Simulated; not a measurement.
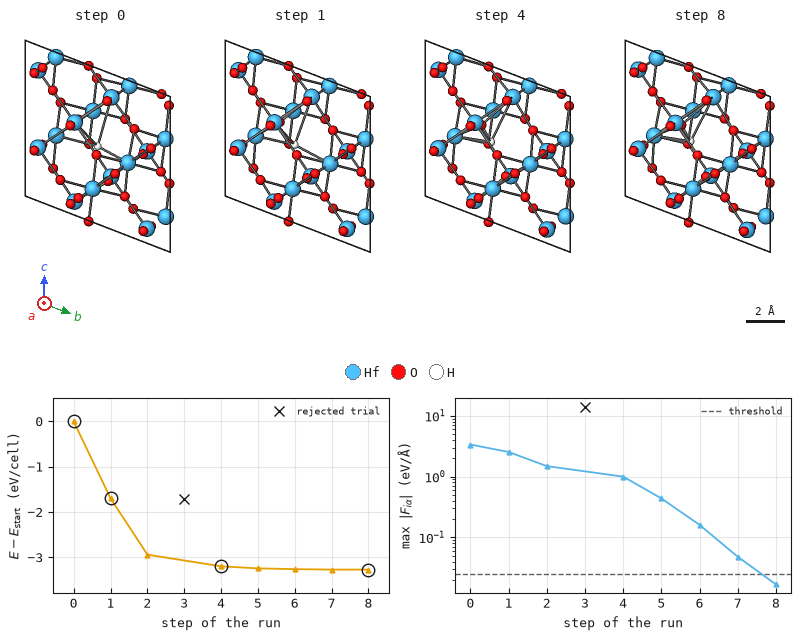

Frames of a relaxation of a defect cell of composition Hf16HO32 (cell charge +1), marked on the history of the run. Style: ball-and-stick. Shown: the cell of the calculation (origin shifted), along the a axis.

Case: H interstitial, charge +1, atoms relaxed at the host's cell.

These are results of DFT PBEsol, scalar-relativistic, plane waves, PAW, not measurements. Set-up: plane-wave cutoff 420 eV; k-point mesh 2 × 2 × 2; occupations gaussian; smearing width 0.01 eV; mesh shifted by (0.5, 0.5, 0.5); no spin polarisation; atoms relaxed in a fixed cell; force threshold 0.025 eV/Å; at most 45 steps.

Question: What happens along the run?

Answer: After 7 accepted moves (8 points after the start) the energy has fallen by 3.269 eV per cell of the calculation. The largest force component goes from 3.4 to 0.017 eV/Å. The line search rejected the trial step at point 3 of the run, counted from 0. The atom that moves furthest is the H atom (0.49 Å along [−2 −3 1]). By element the largest moves are H 0.49 Å, O 0.34 Å, Hf 0.17 Å. The cell doesn't change. Some distances before and after: H–O 1.759 → 0.997 Å, H–Hf 2.037 → 2.692 Å, H–Hf 2.778 → 2.476 Å, Hf–O 2.122 → 2.255 Å. New near contacts form, among them: H–O (1.76 → 1.00 Å). Near contacts open, among them: H–Hf (2.04 → 2.69 Å). Bond angles that change, for instance: Hf–O–Hf 125.9° → 133.3°, Hf–O–Hf 133.0° → 127.2°, Hf–O–Hf 102.8° → 108.4°. The run took 6.6 min on 4 threads of AMD EPYC 7B13 (Zen 3) (shared host), peak memory 4.1 GiB. From step 0 to 1: the H atom moves most (0.19 Å), energy −1.695 eV per cell of the calculation. From step 1 to 4: the H atom moves most (0.26 Å), energy −1.501 eV per cell of the calculation. From step 4 to 8: a Hf atom moves most (0.06 Å), energy −72.6 meV per cell of the calculation.

```json
{"step": "0", "E − E(0), meV/atom": "0.00", "largest force component, eV/Å": "3.3694", "note": ""}
{"step": "1", "E − E(0), meV/atom": "-34.60", "largest force component, eV/Å": "2.5420", "note": ""}
{"step": "2", "E − E(0), meV/atom": "-59.95", "largest force component, eV/Å": "1.4884", "note": ""}
{"step": "3", "E − E(0), meV/atom": "-34.86", "largest force component, eV/Å": "14.1645", "note": "rejected"}
{"step": "4", "E − E(0), meV/atom": "-65.23", "largest force component, eV/Å": "0.9994", "note": ""}
{"step": "5", "E − E(0), meV/atom": "-66.15", "largest force component, eV/Å": "0.4375", "note": ""}
{"step": "6", "E − E(0), meV/atom": "-66.49", "largest force component, eV/Å": "0.1606", "note": ""}
{"step": "7", "E − E(0), meV/atom": "-66.70", "largest force component, eV/Å": "0.0480", "note": ""}
{"step": "8", "E − E(0), meV/atom": "-66.71", "largest force component, eV/Å": "0.0168", "note": ""}
```

Limits of the set-up: the cell is charged, on a uniform background, and energies carry no finite-size correction.
